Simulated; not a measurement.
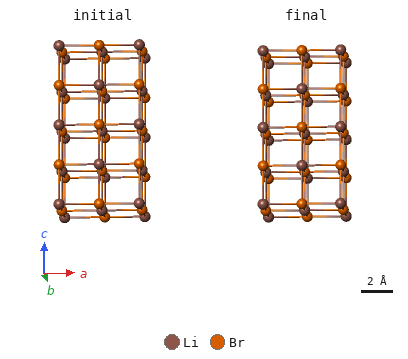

The structure of solid LiBr (set up in Fm-3m) before (left) and after (right) a relaxation, at one scale.

A ball-and-stick model of the conventional cell (4 times the calculation's cell), repeated 1 × 1 × 2 with one cell outlined, seen from a free direction. Lengths and directions refer to the drawn axes.

Case: relaxed at 8 GPa.

These are results of an electronic-structure code, DFT PBEsol, scalar-relativistic, plane waves, PAW, not measurements.

Input
```yaml
crystal:
  lattice:
    - [0.0, 2.6289389158, 2.6289389158]
    - [2.6289389158, 0.0, 2.6289389158]
    - [2.6289389158, 2.6289389158, 0.0]
  atoms:
    - { symbol: Li, position: [0.0, 0.0, 0.0] }
    - { symbol: Br, position: [0.5, 0.5, 0.5] }
basis:
  ecutwfc: 420
kpoints:
  mp_grid: { grid: [8, 8, 8] }
hamiltonian:
  xc: pbesol
scf:
  occupations: { method: fixed }
output:
  forces: true
  stress: true
  eigenvalues: true
relax:
  adjacent_minimum: "off"
  f_tol: 0.001
  max_steps: 60
  cell: { stress_tol: 0.02, p_target: 8.0 }
```

Launched with:
```bash
dft run input.yaml --threads 1 --pin off --max-ram 1228MiB --backend cpu --events-out ev --progress --plain --runs-dir out
```

Q: Summarise the run.

A: The atoms keep their places relative to the cell (all moves are under 0.005 Å). The drawn cell changes as follows: a = b = c 5.258 → 5.088 Å (−3.2 %); the volume changes by −9.4 %. Some distances before and after: Li1–Br2 2.629 → 2.544 Å. The space group stays Fm-3m (No. 225). After 3 accepted moves (4 points after the start) the energy has risen by 56.4 meV per atom. With the target pressure of 8 GPa, the enthalpy E + pV changes by −28.8 meV per atom. All forces vanish by symmetry, so only the cell relaxes. Pressure: 3.00 GPa at the start and 7.99 GPa at the end. At 1 point the geometry stayed and the basis and grid were re-selected for the new cell (energy shift of 0.2 meV per atom at most each time).

Cost: the PBEsol cell relaxation behind this (2 atoms in its input) took 7.7 s (wall time) on one thread (processor not recorded). The program was a development build.
